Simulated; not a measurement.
Geometry relaxation of C$_{9}$O (part 1 of 3)

- system: C$_{9}$O (slab, 10 atoms in the cell)
- method: DFT PBE+D3(BJ), scalar-relativistic, plane waves, PAW, no spin polarisation

The structure derives from an entry of the Crystallography Open Database. The input holds or restrains some coordinates. It belongs to a series of runs on one base structure; here: CO put at a top C site.

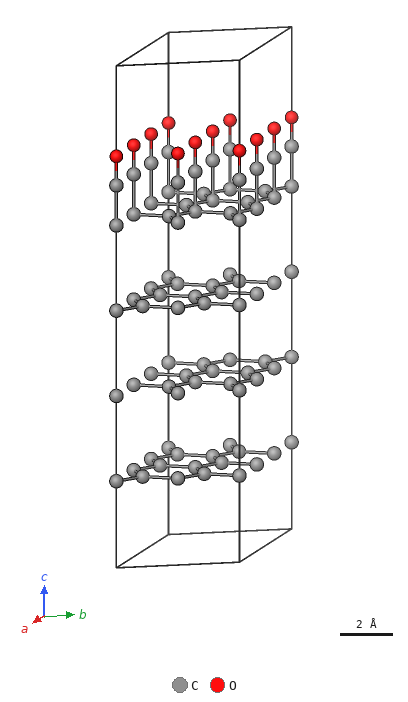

Fig. 1: The starting structure (ball-and-stick view of the 3 × 2 repeat of the cell, with the vacuum cut short, seen slightly off an axis). An atom can appear more than once, as a periodic image.

**Input file**
```yaml
crystal:
  lattice:
    - [2.4649796696, 0.0, 0.0]
    - [-1.2324898348, 2.1347350137, 0.0]
    - [0.0, 0.0, 30.2576501055]
  atoms:
    - { symbol: C, position: [0.0, 0.0, 0.2809206996] }
    - { symbol: C, position: [0.6666666667, 0.3333333333, 0.2809206918] }
    - { symbol: C, position: [0.0, 0.0, 0.3922716013] }
    - { symbol: C, position: [0.3333333333, 0.6666666667, 0.3922715935] }
    - { symbol: C, position: [0.0, 0.0, 0.503622503] }
    - { symbol: C, position: [0.6666666667, 0.3333333333, 0.5036224952] }
    - { symbol: C, position: [0.0, 0.0, 0.6149734048] }
    - { symbol: C, position: [0.3333333333, 0.6666666667, 0.614973397] }
    - { symbol: C, position: [0.0, 0.0, 0.667191604] }
    - { symbol: O, position: [0.0, 0.0, 0.7051985211] }
basis:
  ecutwfc: 420
kpoints:
  mp_grid: { grid: [12, 12, 1] }
hamiltonian:
  xc: pbe
  dispersion: d3bj
scf:
  occupations: { method: gaussian, width: 0.1 }
output:
  forces: true
  eigenvalues: true
  write_density: true
  write_potential: true
  elf: true
  volumetric_format: npy
relax:
  adjacent_minimum: "off"
  f_tol: 0.03
  max_steps: 70
  constraints: [{ sites: [0, 1, 2, 3] }]
efield:
  axis: 3
  dipole_correction: true
  ramp_width: 0.04
```

Run on 2 threads of AMD EPYC (Zen 3), 32 GiB of memory available, shared host.

Run as:
```bash
dft run input.yaml --threads 2 --pin off --max-ram 5120MiB --backend cpu --events-out ev --progress --plain --runs-dir out
```

**The program's output**
```
Engine: dft, x86_64-unknown-linux-gnu
Pseudopotentials: kind: paw
Pseudopotential: C, paw, valence charge 4, recommended cutoff 420 eV (normal), C.paw
Pseudopotential: O, paw, valence charge 6, recommended cutoff 420 eV (normal), O.paw
Functional definition: PBE
  parameter kappa = 0.804
  parameter beta = 0.06672455060314922
  exchange = pbe_x(kappa = kappa, mu = beta*pi^2/3)
  correlation = pbe_c(beta = beta)
Crystal: 10 atoms, lattice volume = 159.218 Å³
Basis set: ecut = 420 eV, 2999 PW (Γ), exchange–correlation on 36×36×432 points (8 copies of the dense FFT grid, shifted against one another)
Bands: 31, of which v1, the nominal top of the filled ones, is band 21 counted from 1 (20 counted from 0)
Symmetry: 6 space group operations
Space group: P3m1 (ITA 156), of the structure as read, at distance tolerance 5.4e-5 Å
k-points: 19 of 144 (time reversal used)
Non-local potential: C, projectors of the file, l = 0: 2, l = 1: 2, l = 2: 1
Non-local potential: O, projectors of the file, l = 0: 2, l = 1: 2, l = 2: 1
PAW form: soft (Blöchl's): semilocal exchange-correlation on the pseudo side does not see the compensation charge
PAW one-centre angular grid: C, 110 points (default); XC on 64 Gauss nodes
PAW one-centre angular grid: O, 110 points (default); XC on 64 Gauss nodes
Initial density: superposition of atomic densities (neutral atoms: chi_scale 0, normalization atom), corrected by the library's trained network
Initial wavefunctions: pseudopotential atomic-orbital guess
Functional: x = pbe(κ = 0.804, μ = 0.2195149727645171), c = pbe(β = 0.06672455060314922)
SCF iter   1: F=—  HF=-2821.442045 eV  |F-HF|=—  |Δ(HF+E_count)|=         —  Δρ=1.31e-2  dr2=9.27e-1  ethr=1.77e-3  p=-0.083 e·Å  D=-9.44e-2 V/Å  ΔV_dip=2.86 eV  dr2_dipole=3.17e-1  V_vac-E_F(+/−)=7.23/4.38 eV  ⟨swp⟩=9.4  Hψ=3666  notcnv=0  defer=19
efield: sawtooth ramp at fractional position 0.9731 (placed from the atoms, in the widest stretch of the axis that holds none; the zero of the levels goes with the place), width 0.0400; the density the first Hamiltonian is built on has a dipole p = -0.083 e·Å; the dipole correction subtracts the counter field D = -9.44e-2 V/Å, which shifts the + side's vacuum level by +2.86 eV against the − side's; the planar-averaged density in the ramp window peaks in size at 2.3e-5 e/Å³
preconditioner: auto → LDOS  [insulator: Δε(μ)=0.367 eV  Ē_g=15.400 eV  σ=0.100 eV  W_gap=0.74  n_scr=20 (ndim 8)  ℏωp=19.1 eV  f_vac=0.477  D(μ)=1.18/eV (n_scr^D=10)  ε∞_Penn≈2.5  β→1.0]
SCF iter   2: F=—  HF=-2821.411446 eV  |F-HF|=—  |Δ(HF+E_count)|=   3.06e-2  Δρ=1.03e-2  dr2=6.53e-1  ethr=1.77e-3  p=-0.009 e·Å  D=-1.01e-2 V/Å  ΔV_dip=0.30 eV  dr2_dipole=3.40e-1  V_vac-E_F(+/−)=4.87/4.56 eV  ⟨swp⟩=3.3  Hψ=1194  notcnv=0  defer=51
SCF iter   3: F=—  HF=-2821.430405 eV  |F-HF|=—  |Δ(HF+E_count)|=   1.90e-2  Δρ=7.54e-3  dr2=3.01e0  ethr=1.56e-3  p=-0.085 e·Å  D=-9.70e-2 V/Å  ΔV_dip=2.93 eV  dr2_dipole=1.74e0  V_vac-E_F(+/−)=5.89/2.96 eV  ⟨swp⟩=2.8  Hψ=893  notcnv=0  defer=70  recentre
SCF iter   4: F=—  HF=-2821.352997 eV  |F-HF|=—  |Δ(HF+E_count)|=   7.74e-2  Δρ=3.11e-3  dr2=1.11e-1  ethr=1.56e-3  p=-0.034 e·Å  D=-3.88e-2 V/Å  ΔV_dip=1.17 eV  dr2_dipole=6.47e-2  V_vac-E_F(+/−)=5.52/4.35 eV  ⟨swp⟩=2.2  Hψ=807  notcnv=0  defer=56
SCF iter   5: F=—  HF=-2821.349274 eV  |F-HF|=—  |Δ(HF+E_count)|=   3.72e-3  Δρ=2.19e-3  dr2=5.98e-2  ethr=2.63e-4  p=-0.042 e·Å  D=-4.81e-2 V/Å  ΔV_dip=1.46 eV  dr2_dipole=1.40e-2  V_vac-E_F(+/−)=5.70/4.24 eV  ⟨swp⟩=2.4  Hψ=793  notcnv=0  defer=56
SCF iter   6: F=—  HF=-2821.346723 eV  |F-HF|=—  |Δ(HF+E_count)|=   2.55e-3  Δρ=8.06e-4  dr2=1.11e-2  ethr=1.42e-4  p=-0.043 e·Å  D=-4.87e-2 V/Å  ΔV_dip=1.47 eV  dr2_dipole=3.60e-3  V_vac-E_F(+/−)=5.74/4.27 eV  ⟨swp⟩=1.2  Hψ=525  notcnv=0  defer=56
SCF iter   7: F=—  HF=-2821.346420 eV  |F-HF|=—  |Δ(HF+E_count)|=   3.03e-4  Δρ=3.39e-4  dr2=2.30e-4  ethr=2.63e-5  p=-0.042 e·Å  D=-4.83e-2 V/Å  ΔV_dip=1.46 eV  dr2_dipole=2.95e-5  V_vac-E_F(+/−)=5.74/4.28 eV  ⟨swp⟩=1.5  Hψ=585  notcnv=0  defer=56
SCF iter   8: F=—  HF=-2821.346388 eV  |F-HF|=—  |Δ(HF+E_count)|=   3.17e-5  Δρ=1.00e-4  dr2=1.12e-4  ethr=5.48e-7  p=-0.042 e·Å  D=-4.79e-2 V/Å  ΔV_dip=1.45 eV  dr2_dipole=3.78e-5  V_vac-E_F(+/−)=5.74/4.29 eV  ⟨swp⟩=2.0  Hψ=889  notcnv=0  defer=57
SCF iter   9: F=-2821.346379 eV  HF=-2821.346384 eV  |F-HF|=4.37e-6  |Δ(HF+E_count)|=   4.43e-6  Δρ=3.59e-5  dr2=5.29e-6  ethr=5.36e-8  p=-0.042 e·Å  D=-4.80e-2 V/Å  ΔV_dip=1.45 eV  dr2_dipole=1.27e-6  V_vac-E_F(+/−)=5.74/4.29 eV  ⟨swp⟩=22.8  Hψ=6127  notcnv=0
SCF 1 converged in 9 iterations: F = -2821.346379 eV  dr2 = 5.29e-6
  greatest PAW one-centre occupation: 0.897 electrons in one spin orbital (limit 2), on the O atom at site 9 (counted from 0), in its partial waves of l = 0
relax step   1: F+E_penalty+E_count = -2821.34637923 eV  Δ(F+E_penalty+E_count) = +0.000e0 eV  max|allowed force component| = 5.066e0 eV/Å  Δτ_max = 0.0000 Å  (9 SCF iters, dr2 threshold 2.25e-5 eV, accepted)
Initial density: handed on by an earlier stage of this run
Initial wavefunctions: those handed on with the density
iter 1 solved again at ethr=1.08e-3 eV; its pass at ethr=3.10e-3 eV (dr2=4.52e-1 eV) is discarded
SCF iter   1: F=—  HF=-2822.163543 eV  |F-HF|=—  |Δ(HF+E_count)|=         —  Δρ=1.82e-2  dr2=4.65e-1  ethr=1.08e-3  p=-0.042 e·Å  D=-4.80e-2 V/Å  ΔV_dip=1.45 eV  dr2_dipole=1.42e-2  V_vac-E_F(+/−)=5.77/4.32 eV  ⟨swp⟩=1.4  Hψ=2735  notcnv=0  defer=54
efield: sawtooth ramp at fractional position 0.9731 (handed on by an earlier solve), width 0.0400; the density the first Hamiltonian is built on has a dipole p = -0.042 e·Å; the dipole correction subtracts the counter field D = -4.80e-2 V/Å, which shifts the + side's vacuum level by +1.45 eV against the − side's; the planar-averaged density in the ramp window peaks in size at 1.8e-6 e/Å³
preconditioner: auto → LDOS  [metal: Δε(μ)=0.077 eV  Ē_g=15.300 eV  σ=0.100 eV  W_gap=0.38  n_scr=20 (ndim 8)  ℏωp=19.1 eV  f_vac=0.473  D(μ)=0.54/eV (n_scr^D=6)  β→1.0]
SCF iter   2: F=—  HF=-2822.944600 eV  |F-HF|=—  |Δ(HF+E_count)|=   7.81e-1  Δρ=3.45e-2  dr2=1.28e1  ethr=1.08e-3  p=0.003 e·Å  D=3.06e-3 V/Å  ΔV_dip=-0.09 eV  dr2_dipole=2.69e0  V_vac-E_F(+/−)=4.79/4.88 eV  ⟨swp⟩=5.0  Hψ=1643  notcnv=0  defer=51  recentre
SCF iter   3: F=—  HF=-2822.103070 eV  |F-HF|=—  |Δ(HF+E_count)|=   8.42e-1  Δρ=1.13e-2  dr2=1.78e-1  ethr=1.08e-3  p=-0.058 e·Å  D=-6.60e-2 V/Å  ΔV_dip=2.00 eV  dr2_dipole=5.18e-2  V_vac-E_F(+/−)=6.00/4.01 eV  ⟨swp⟩=3.5  Hψ=1382  notcnv=0  defer=67
SCF iter   4: F=—  HF=-2822.121064 eV  |F-HF|=—  |Δ(HF+E_count)|=   1.80e-2  Δρ=9.38e-3  dr2=6.14e-1  ethr=4.23e-4  p=-0.068 e·Å  D=-7.78e-2 V/Å  ΔV_dip=2.35 eV  dr2_dipole=8.54e-2  V_vac-E_F(+/−)=6.64/4.28 eV  ⟨swp⟩=2.3  Hψ=1141  notcnv=0  defer=83  recentre
SCF iter   5: F=—  HF=-2822.079379 eV  |F-HF|=—  |Δ(HF+E_count)|=   4.17e-2  Δρ=5.74e-3  dr2=6.77e-2  ethr=4.23e-4  p=-0.051 e·Å  D=-5.76e-2 V/Å  ΔV_dip=1.74 eV  dr2_dipole=7.49e-3  V_vac-E_F(+/−)=5.93/4.19 eV  ⟨swp⟩=2.4  Hψ=947  notcnv=0  defer=79
SCF iter   6: F=—  HF=-2822.072057 eV  |F-HF|=—  |Δ(HF+E_count)|=   7.32e-3  Δρ=1.53e-3  dr2=7.54e-3  ethr=1.61e-4  p=-0.050 e·Å  D=-5.64e-2 V/Å  ΔV_dip=1.71 eV  dr2_dipole=3.31e-4  V_vac-E_F(+/−)=6.01/4.30 eV  ⟨swp⟩=2.2  Hψ=878  notcnv=0  defer=73
SCF iter   7: F=—  HF=-2822.071947 eV  |F-HF|=—  |Δ(HF+E_count)|=   1.11e-4  Δρ=8.19e-4  dr2=9.08e-3  ethr=1.79e-5  p=-0.042 e·Å  D=-4.82e-2 V/Å  ΔV_dip=1.46 eV  dr2_dipole=3.74e-5  V_vac-E_F(+/−)=5.70/4.24 eV  ⟨swp⟩=2.2  Hψ=855  notcnv=0  defer=73
SCF iter   8: F=—  HF=-2822.071208 eV  |F-HF|=—  |Δ(HF+E_count)|=   7.38e-4  Δρ=3.74e-4  dr2=2.50e-3  ethr=1.79e-5  p=-0.044 e·Å  D=-4.96e-2 V/Å  ΔV_dip=1.50 eV  dr2_dipole=1.35e-5  V_vac-E_F(+/−)=5.76/4.26 eV  ⟨swp⟩=1.2  Hψ=751  notcnv=0  defer=68
SCF iter   9: F=—  HF=-2822.071045 eV  |F-HF|=—  |Δ(HF+E_count)|=   1.63e-4  Δρ=9.81e-5  dr2=1.56e-4  ethr=5.96e-6  p=-0.043 e·Å  D=-4.92e-2 V/Å  ΔV_dip=1.49 eV  dr2_dipole=1.14e-4  V_vac-E_F(+/−)=5.77/4.28 eV  ⟨swp⟩=1.0  Hψ=517  notcnv=0  defer=68
SCF iter  10: F=-2822.071026 eV  HF=-2822.071038 eV  |F-HF|=1.22e-5  |Δ(HF+E_count)|=   6.77e-6  Δρ=3.46e-5  dr2=8.69e-6  ethr=2.38e-7  p=-0.044 e·Å  D=-4.99e-2 V/Å  ΔV_dip=1.51 eV  dr2_dipole=5.12e-6  V_vac-E_F(+/−)=5.79/4.28 eV  ⟨swp⟩=28.2  Hψ=6469  notcnv=0
SCF 2 converged in 10 iterations: F = -2822.071026 eV  dr2 = 8.69e-6
  greatest PAW one-centre occupation: 0.895 electrons in one spin orbital (limit 2), on the O atom at site 9 (counted from 0), in its partial waves of l = 0
relax step   2: F+E_penalty+E_count = -2822.07102601 eV  Δ(F+E_penalty+E_count) = -7.246e-1 eV  max|allowed force component| = 3.033e0 eV/Å  Δτ_max = 0.1108 Å  (10 SCF iters, dr2 threshold 1.00e-4 eV, accepted)
[... from here on the SCF iterations and repeated set-up lines of each step are left out, up to the last step ...]
SCF 3 converged in 9 iterations: F = -2822.453545 eV  dr2 = 8.33e-6
relax step   3: F+E_penalty+E_count = -2822.45354535 eV  Δ(F+E_penalty+E_count) = -3.825e-1 eV  max|allowed force component| = 5.275e0 eV/Å  Δτ_max = 0.1361 Å  (9 SCF iters, dr2 threshold 1.00e-4 eV, accepted)
SCF 4 converged in 8 iterations: F = -2823.029473 eV  dr2 = 8.41e-6
relax step   4: F+E_penalty+E_count = -2823.02947259 eV  Δ(F+E_penalty+E_count) = -5.759e-1 eV  max|allowed force component| = 5.556e0 eV/Å  Δτ_max = 0.1956 Å  (8 SCF iters, dr2 threshold 1.00e-4 eV, accepted)
SCF 5 converged in 6 iterations: F = -2823.358671 eV  dr2 = 1.13e-5
relax step   5: F+E_penalty+E_count = -2823.35867123 eV  Δ(F+E_penalty+E_count) = -3.292e-1 eV  max|allowed force component| = 8.584e0 eV/Å  Δτ_max = 0.1951 Å  (6 SCF iters, dr2 threshold 1.00e-4 eV, accepted)
SCF 6 converged in 6 iterations: F = -2823.791414 eV  dr2 = 7.55e-6
relax step   6: F+E_penalty+E_count = -2823.79141411 eV  Δ(F+E_penalty+E_count) = -4.327e-1 eV  max|allowed force component| = 2.572e0 eV/Å  Δτ_max = 0.1953 Å  (6 SCF iters, dr2 threshold 1.00e-4 eV, accepted)
SCF 7 converged in 7 iterations: F = -2823.972120 eV  dr2 = 2.96e-6
relax step   7: F+E_penalty+E_count = -2823.97212039 eV  Δ(F+E_penalty+E_count) = -1.807e-1 eV  max|allowed force component| = 1.166e0 eV/Å  Δτ_max = 0.2000 Å  (7 SCF iters, dr2 threshold 1.00e-4 eV, accepted)
SCF 8 converged in 6 iterations: F = -2824.052789 eV  dr2 = 1.60e-5
relax step   8: F+E_penalty+E_count = -2824.05278899 eV  Δ(F+E_penalty+E_count) = -8.067e-2 eV  max|allowed force component| = 9.118e-2 eV/Å  Δτ_max = 0.1947 Å  (6 SCF iters, dr2 threshold 1.00e-4 eV, accepted)
SCF 9 converged in 10 iterations: F = -2824.080623 eV  dr2 = 4.57e-10
relax step   9: F+E_penalty+E_count = -2824.08062303 eV  Δ(F+E_penalty+E_count) = -2.783e-2 eV  max|allowed force component| = 9.399e-2 eV/Å  Δτ_max = 0.2000 Å  (10 SCF iters, accepted)
SCF 10 converged in 10 iterations: F = -2824.095721 eV  dr2 = 3.73e-10
relax step  10: F+E_penalty+E_count = -2824.09572104 eV  Δ(F+E_penalty+E_count) = -1.510e-2 eV  max|allowed force component| = 9.080e-2 eV/Å  Δτ_max = 0.1940 Å  (10 SCF iters, accepted)
SCF 11 converged in 10 iterations: F = -2824.104561 eV  dr2 = 9.39e-10
relax step  11: F+E_penalty+E_count = -2824.10456073 eV  Δ(F+E_penalty+E_count) = -8.840e-3 eV  max|allowed force component| = 5.172e-1 eV/Å  Δτ_max = 0.1990 Å  (10 SCF iters, dr2 threshold 7.69e-6 eV, accepted)
SCF 12 converged in 6 iterations: F = -2824.108732 eV  dr2 = 1.39e-5
relax step  12: F+E_penalty+E_count = -2824.10873171 eV  Δ(F+E_penalty+E_count) = -4.171e-3 eV  max|allowed force component| = 4.381e-1 eV/Å  Δτ_max = 0.1948 Å  (6 SCF iters, dr2 threshold 1.00e-4 eV, accepted)
SCF 13 converged in 10 iterations: F = -2824.107968 eV  dr2 = 6.03e-5
relax step  13: F+E_penalty+E_count = -2824.10796809 eV  Δ(F+E_penalty+E_count) = +7.636e-4 eV  max|allowed force component| = 6.203e-1 eV/Å  Δτ_max = 0.1872 Å  (10 SCF iters, dr2 threshold 1.00e-4 eV, rejected (line search))
iter 1 solved again at ethr=8.38e-4 eV; its pass at ethr=3.10e-3 eV (dr2=3.52e-1 eV) is discarded
```

The PBE+D3(BJ) relaxation behind this (10 atoms in its input) took 67 s of wall time on 2 threads of AMD EPYC 7R43 (Zen 3). The machine was shared, so the time is rough. The program was a development build.
